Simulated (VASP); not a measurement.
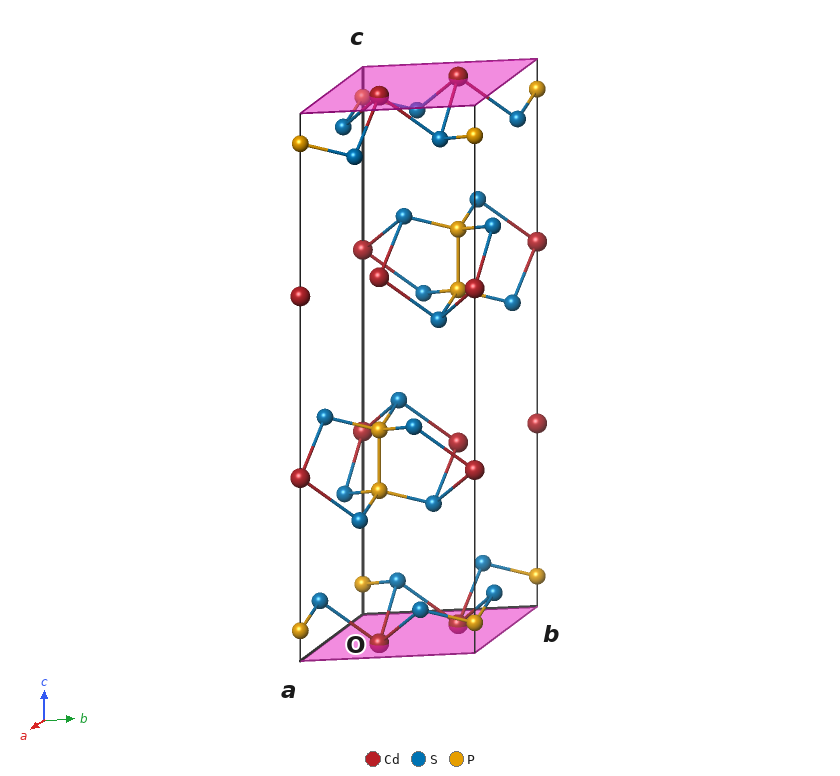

Every member of one family of equally spaced planes, hx + ky + lz = a whole number, that cuts the unit cell is shaded (one member passes through the origin O). Crystal: CdPS3, a cell listed in the Materials Project, as set up for an electronic-structure calculation. The drawing is computed from the coordinates (standard cell, symmetry found to 0.002 Å).

a = 6.253 Å, b = 6.253 Å, c = 20.201 Å, α = 90.00°, β = 90.00°, γ = 120.00°.

**Which (hkl) family is drawn?**

(0 0 1), in four indices (0 0 0 1); the opposite sign names the same planes. The member next to the origin meets the axes a never, b never, c at 1.

**What is the spacing?**

d = 20.201 Å.

**Which atoms of the cell lie in these planes (within 0.03 Å)?**

2 of the 6 Cd.

**The space group is R-3 (No. 148, hexagonal axes). How many reflections hkl are equivalent to this one (itself included), and does it occur?**

2 reflections are equivalent in the Laue class -3. The reflection is systematically absent, by the centring.

Cost: the PBE single point behind this (10 atoms in its input) took 9.5 min of wall time on one MPI rank of AMD EPYC 7R13 (Zen 3). Command: `mpirun -np 1 vasp_std > vasp.out`. The host was shared with other jobs, which can slow a run.
